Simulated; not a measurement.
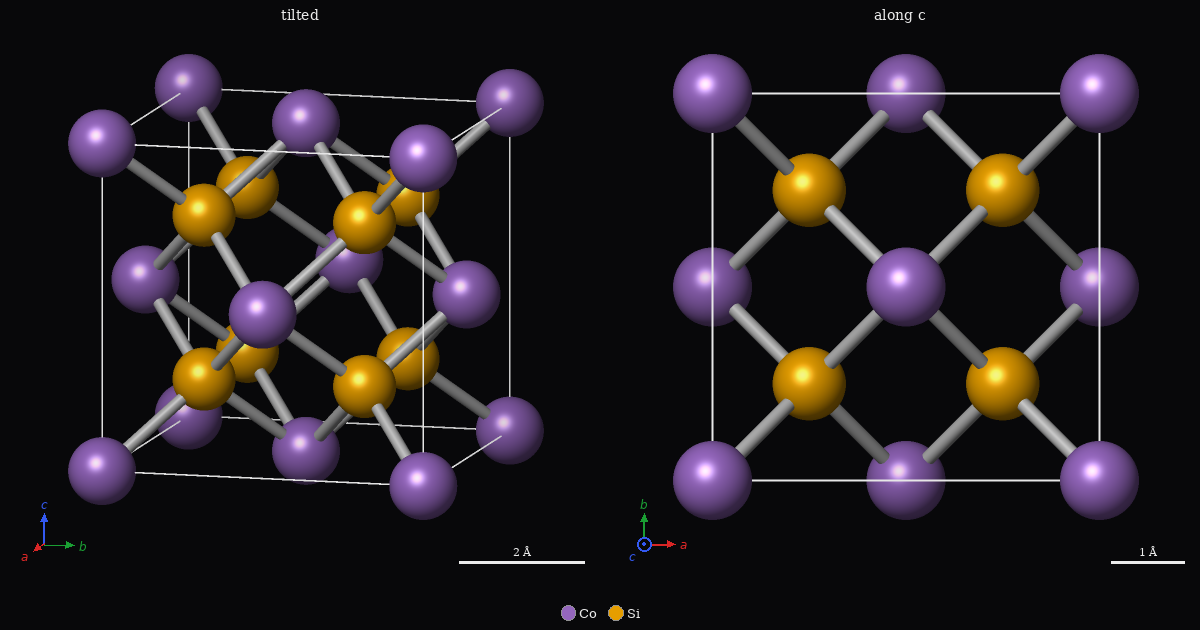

Ball-and-stick representation of a periodic structure, projected slightly off an axis and along the c axis. The parallelepiped is the conventional unit cell. Cell: a = 5.36 Å, b = 5.36 Å, c = 5.36 Å, α = 90.00°, β = 90.00°, γ = 90.00°.

The cell started as a structure as deposited in the Crystallography Open Database. Earlier steps of the study may have refined or changed the cell and positions. It was run through an electronic-structure code as a DFT input.

What is this?

Answer. Chemical formula CoSi₂. The structure has Fm-3m (No. 225) symmetry and a face-centred cubic lattice. In terms of structure types, this is fluorite (CaF₂ type). The cell comprises 4 formula units: 4 Co, 8 Si. Co is coordinated by eight Si in a cubic arrangement at about 2.3 Å. About every Si there are four Co in a tetrahedral arrangement at about 2.3 Å. The bonds build a three-dimensional framework.

The calculation used DFT PBE, scalar-relativistic, plane waves, PAW, with E_cut = 420 eV, k-points about 0.15 Å⁻¹ apart, Gaussian smearing of 0.1 eV, no spin polarisation (a spin-restricted run, not always the ground state).

What does the calculation say: metal or gapped?

Answer. No gap: in this calculation bands cross the Fermi level.

What are the atomic charges by Bader's partition?

Answer. Co -0.97 e; Si +0.48 e.

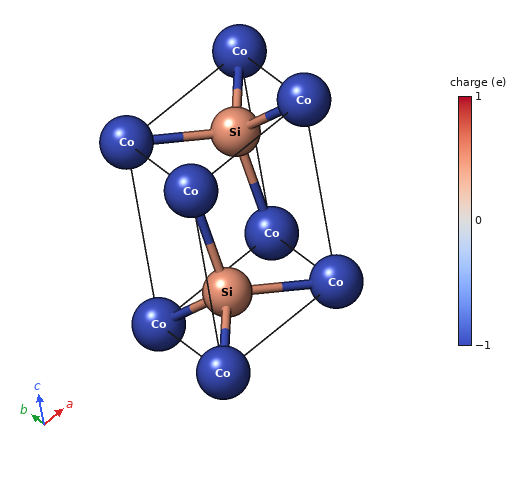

The atoms coloured by those charges. The run's cell of 3 atoms is drawn, so axes and origin can differ from the first picture.

Does this geometry sit at a stationary point of the energy?

Answer. Yes. All forces vanish to within 0.01 eV/Å. The pressure is 0.0 GPa, close to zero.

Run time: a run of the PBE single point behind this (3 atoms in its input) took 36 s of wall time on one thread of Arm Neoverse V2. Launch command: `dft run input.yaml --threads 1 --pin off --max-ram 2560MiB --backend cpu --events-out ev --progress --plain --runs-dir out`. The host was shared with other jobs. The program was a development build.
